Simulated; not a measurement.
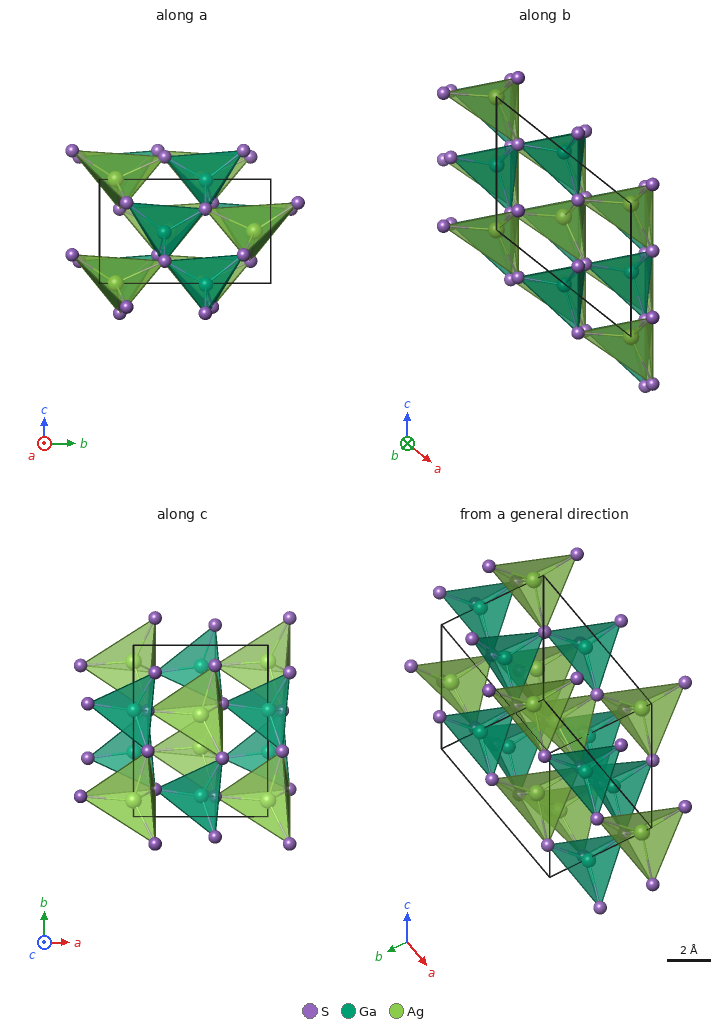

We look at a polyhedral model of the crystal along the a axis, along the b axis, along the c axis and from a general direction. Lines trace the edges of the conventional unit cell. A few atoms beyond the faces are included.

Lattice: a = 8.01 Å, b = 7.99 Å, c = 6.20 Å, α = 90.00°, β = 128.42°, γ = 90.00°.

The composition is GaAgS2.

What lattice type does the structure have?

Answer. Base-centred monoclinic.

In how many dimensions do the bonds extend?

Answer. The bonds build a three-dimensional framework.

How do the coordination polyhedra connect to each other, and what are they?

Answer. The polyhedra are AgS4 tetrahedra and GaS4 tetrahedra; they share corners.

The geometry is that of a structure as deposited in the Crystallography Open Database, scaled to 99.2 % of the listed volume, without relaxation. It was run through an electronic-structure code as a DFT input.

At this level of theory the cell isn't at rest (compressed, at 8 GPa and force components up to 0.8 eV/Å), so its distances can differ from those at equilibrium, the more so the softer the solid.

The run behind this (8 atoms in its input) needed 2 min of wall time on one thread (processor not recorded). The program was a development build.
